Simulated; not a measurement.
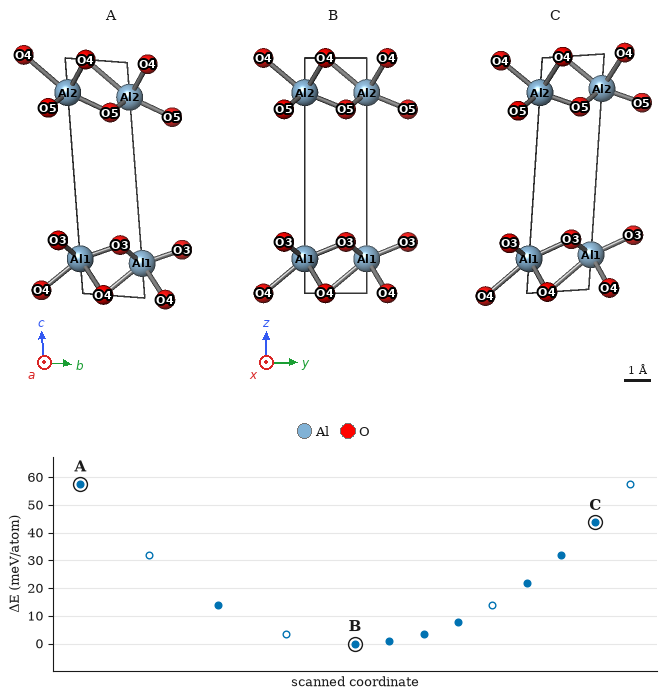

Frames of a one-coordinate scan of crystalline Al₂O₃ (P-6m2). x, y and z are the Cartesian axes of the input. Hollow markers are points alike by symmetry, not computed again. A ball-and-stick model of the cell of the calculation, repeated 1 × 1 × 1 with one cell outlined, seen along the a axis.

The calculation used an electronic-structure code, DFT LDA, scalar-relativistic, plane waves, PAW. (plane-wave cutoff 420 eV; k-point mesh 12 × 12 × 4; occupations gaussian; smearing width 0.05 eV; no spin polarisation). Energies (free energies at the smearing named) are counted from the relaxed crystal.

Q: What is being scanned?

A: The cell is strained in shear in the yz plane, with the atoms kept at their fractional coordinates. In the frames the strain is −0.15 (A), 0.00 (B), 0.1312 (C). The lowest computed point lies at the strain 0.00 (0.0 meV/atom). The distortion takes the space group from P-6m2 to Cm. At the strain −0.15 the cell of the drawing goes b 2.838 → 2.844 Å, c 9.340 → 9.366 Å, α 90.0° → 97.4°, γ 120.0° → 119.9°.

Limits of the set-up: without a dispersion correction the spacing of layers or molecules that only dispersion holds together is unreliable.

Time and hardware: 9 of the runs behind this (LDA single point; inputs of 5 atoms) needed 8.2 to 16 s of wall time each (median 15 s), on one thread of Intel Xeon Platinum 8259CL (Skylake/Cascade Lake). The hosts were shared, so the times are rough. The program was a development build.
